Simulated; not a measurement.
## A series of single points on Nb$_{2}$O$_{5}$

System: Nb$_{2}$O$_{5}$ (P1, 7 atoms in the cell).
Method: DFT PBEsol, scalar-relativistic, plane waves, PAW, no spin polarisation.

The 5 runs differ only in the geometry, by a shift of atoms along one path in a fixed cell. The shift s is measured from run 3: O3 moves along the Cartesian direction (0.58, 0.58, 0.58). The structure derives from a Materials Project entry.

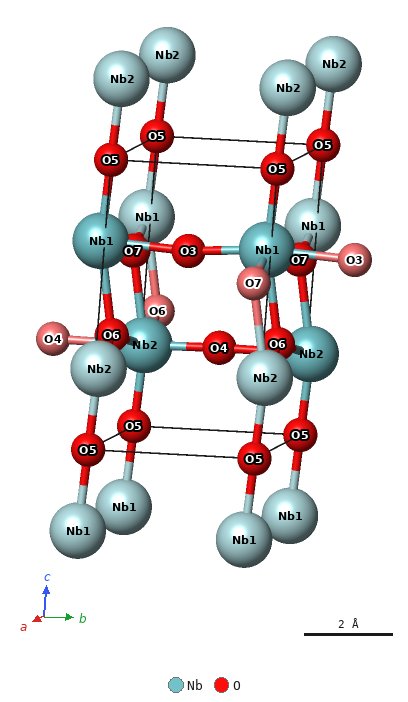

Figure 1. The structure of run 3 (ball-and-stick view of the cell of the calculation, set on other vectors, seen slightly off an axis; neighbours outside the cell are drawn fainter; atoms are numbered from 1 in the order of the input). An atom can appear more than once, as a periodic image.

**Input of run 3**
```yaml
crystal:
  lattice:
    - [6.4340885832, -1.9102044668, 0.0101819151]
    - [6.4340885832, 1.9102044668, 0.0101819151]
    - [-0.0519054311, 0.0, 3.9579914089]
  atoms:
    - { symbol: Nb, position: [0.8533779805, 0.8533779805, 0.9376219976] }
    - { symbol: Nb, position: [0.1466220195, 0.1466220195, 0.0623780024] }
    - { symbol: O, position: [0.872276113, 0.8118270585, 0.4576202921] }
    - { symbol: O, position: [0.1488576232, 0.1488576232, 0.5132525778] }
    - { symbol: O, position: [0.0, 0.0, 0.0] }
    - { symbol: O, position: [0.6848451588, 0.6848451588, 0.0037574677] }
    - { symbol: O, position: [0.3151548412, 0.3151548412, 0.9962425323] }
basis:
  ecutwfc: 420
kpoints:
  mp_grid: { grid: [8, 8, 8] }
hamiltonian:
  xc: pbesol
scf:
  occupations: { method: gaussian, width: 0.05 }
output:
  forces: true
  stress: true
  eigenvalues: true
```

Command:
```bash
dft run input.yaml --threads 2 --pin off --max-ram 5120MiB --backend cpu --events-out ev --progress --plain --runs-dir out
```

Run 4 differs from it as follows:
```diff
-    - { symbol: O, position: [0.872276113, 0.8118270585, 0.4576202921] }
+    - { symbol: O, position: [0.8405755087, 0.8708000359, 0.5013109872] }
```

**Results, with one run withheld**

| run | shift s of O3 (Å) | free energy per atom, from the lowest run given (meV) | pressure (GPa) | gap on the mesh (eV) | force along the path (eV/Å) |
| --- | --- | --- | --- | --- | --- |
| 1 | −0.4000 | 162.18 | −2.30 | 1.50 | 3.940 |
| 2 | −0.2000 | 66.28 | −3.49 | 1.62 | 2.836 |
| 3 | 0.0000 | 0.00 | −2.70 | 1.85 | 1.738 |
| 4 | 0.3000 | ? | ? | ? | ? |
| 5 | 0.4000 | 6.66 | 4.32 | 2.41 | −2.418 |

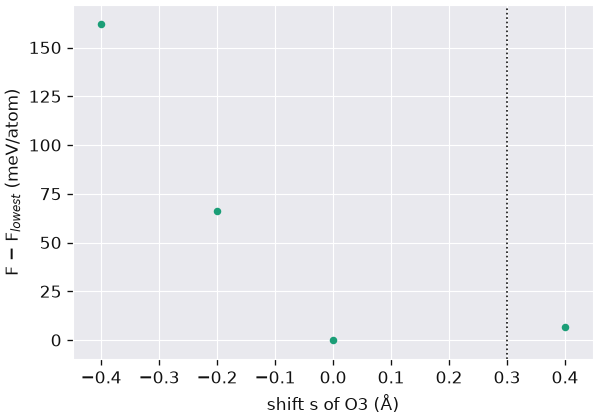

Figure 2. Free energy per atom of the runs given; the dotted line marks run 4.

What should run 4 give?

A quadratic polynomial in the coordinate, fitted to the 4 runs given, misses them by at most 3.66 meV per atom. With x = s + 0.0500, it reads F = 13.865 − 248.02 x + 513.32 x² (meV per atom). At run 4 it gives −10.06 meV per atom, and the run itself gives −18.70. The slope of the fit gives a force −dF/ds of −0.779 eV/Å along the path (summed over the atoms that move), and the printed forces give −1.147 eV/Å. The fit has its minimum at s = 0.1916 Å. The fit misses that run by 8.64 meV per atom. The gap on the mesh goes, without turning, from 1.50 eV in run 1 to 2.41 eV in run 5; run 4 has 2.31 eV. These are gaps of this functional on this mesh, which can miss the band edges; they aren't the measured gap.

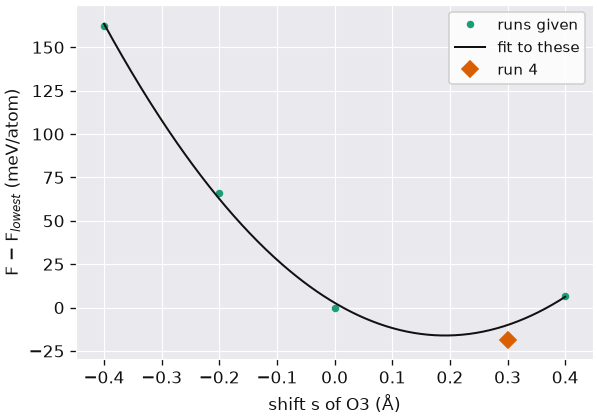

Figure 3. The fit and the withheld run.

**Output, shortened to warnings, some set-up lines, iterations and results (run 4)**
```
Basis set: ecut = 420 eV, 1913 PW (Γ), exchange–correlation on 90×90×54 points (8 copies of the dense FFT grid, shifted against one another)
Symmetry: 1 space group operations
k-points: 260 of 512 (time reversal used)
Initial density: superposition of atomic densities (neutral atoms: chi_scale 0, normalization atom), corrected by the library's trained network
[...]
SCF iter   1: F=—  HF=-11801.216744 eV  |F-HF|=—  |Δ(HF+E_count)|=         —  Δρ=1.78e-2  dr2=2.68e-1  ethr=1.77e-3  ⟨swp⟩=6.3  Hψ=37564  notcnv=0  defer=3
SCF iter   2: F=—  HF=-11801.167971 eV  |F-HF|=—  |Δ(HF+E_count)|=   4.88e-2  Δρ=6.46e-3  dr2=3.67e-2  ethr=4.79e-4  ⟨swp⟩=2.0  Hψ=16684  notcnv=0  defer=304
SCF iter   3: F=—  HF=-11801.161418 eV  |F-HF|=—  |Δ(HF+E_count)|=   6.55e-3  Δρ=1.78e-3  dr2=2.26e-3  ethr=6.55e-5  ⟨swp⟩=2.0  Hψ=14267  notcnv=0  defer=44
SCF iter   4: F=—  HF=-11801.161663 eV  |F-HF|=—  |Δ(HF+E_count)|=   2.44e-4  Δρ=8.40e-4  dr2=5.87e-4  ethr=4.03e-6  ⟨swp⟩=2.0  Hψ=15524  notcnv=0  defer=44
SCF iter   5: F=—  HF=-11801.161613 eV  |F-HF|=—  |Δ(HF+E_count)|=   5.01e-5  Δρ=2.30e-4  dr2=4.57e-5  ethr=1.05e-6  ⟨swp⟩=2.0  Hψ=13669  notcnv=0  defer=44
SCF iter   6: F=—  HF=-11801.161452 eV  |F-HF|=—  |Δ(HF+E_count)|=   1.61e-4  Δρ=1.21e-4  dr2=1.43e-5  ethr=8.16e-8  ⟨swp⟩=2.0  Hψ=13095  notcnv=0  defer=44
SCF iter   7: F=—  HF=-11801.161452 eV  |F-HF|=—  |Δ(HF+E_count)|=   3.65e-7  Δρ=4.96e-5  dr2=3.03e-6  ethr=2.55e-8  ⟨swp⟩=2.0  Hψ=13017  notcnv=0  defer=44
SCF iter   8: F=—  HF=-11801.161453 eV  |F-HF|=—  |Δ(HF+E_count)|=   8.26e-7  Δρ=1.81e-5  dr2=4.07e-7  ethr=5.40e-9  ⟨swp⟩=2.0  Hψ=12881  notcnv=0  defer=44
SCF iter   9: F=—  HF=-11801.161453 eV  |F-HF|=—  |Δ(HF+E_count)|=   3.82e-7  Δρ=9.98e-6  dr2=1.01e-7  ethr=1.79e-10  ⟨swp⟩=5.7  Hψ=31120  notcnv=0
SCF iter  10: F=-11801.161453 eV  HF=-11801.161453 eV  |F-HF|=9.79e-9  |Δ(HF+E_count)|=   2.46e-8  Δρ=5.18e-6  dr2=2.74e-8  ethr=1.79e-10  ⟨swp⟩=4.1  Hψ=29114  notcnv=0
SCF 1 converged in 10 iterations: F = -11801.161453 eV  dr2 = 2.74e-8
SCF converged after 10 iterations
Free energy (F): -11801.161453 eV
Harris-Foulkes:  -11801.161453 eV  (|F-HF|=9.79e-9)
Internal energy: -11801.161453 eV  (E = F + TS)
E sigma→0 (E₀):  -11801.161453 eV
Fermi energy:    7.475337 eV
--- Per-component energies (eV) ---
  E_band       = -480.694877
  E_kinetic    = 1661.706935
  E_local      = -4717.756868  (includes V_loc(G=0)·N_el)
  E_nonlocal   = 474.935436
  E_hartree    = 1691.529570
  E_xc         = -711.513602
  E_vxc        = -889.869889  (∫ρ·V_xc dr)
  E_paw        = -6794.480063  (= ΣΔE_a)
  E_vpaw       = -392.783888  (= ΣTr[D̂ρ^β])
  E_aug_tail   = 0.012221  (compensation charges beyond the density's cutoff)
  E_ewald      = -3406.148939
  E_core_change = 0.553857  (= ΣΔE_core)
  E_smearing   = -0.000000  (= −TS)
  E_closure    = 0.000000  (closes the sum)
  Σ components = -11801.161453   (vs F -11801.161453, Δ=0.00e0)
--- Forces (eV/Å), atoms counted from 1 ---
  atom   1  Nb     0.01384640    -0.03972819     1.36199616
  atom   2  Nb    -0.15532627    -0.00179170    -0.04411610
  atom   3  O     -0.15246164    -0.12034059    -1.71323975
  atom   4  O      0.04139257     0.00761485     0.03823047
  atom   5  O      0.26291608    -0.03421468     0.16019926
  atom   6  O      0.05202773    -0.00470650     0.04300383
  atom   7  O     -0.06239355     0.19316629     0.15399860
  max |Σ_I F_I| component: 7.25e-5 eV/Å
--- Stress (GPa, compression-positive) ---
        0.134186      -0.269335       0.038268
       -0.269335       0.418886       0.045968
        0.038268       0.045968       5.366403
  P = ⅓ Tr σ = 1.9732 GPa (19.732 kbar)
```

Timing: 5 timed runs behind this (PBEsol single point; inputs of 7 atoms) took 21 to 27 s of wall time each (median 23 s), on 2 threads of Intel Xeon 6975P-C (Granite Rapids). The hosts were shared with other jobs. The program was a development build.
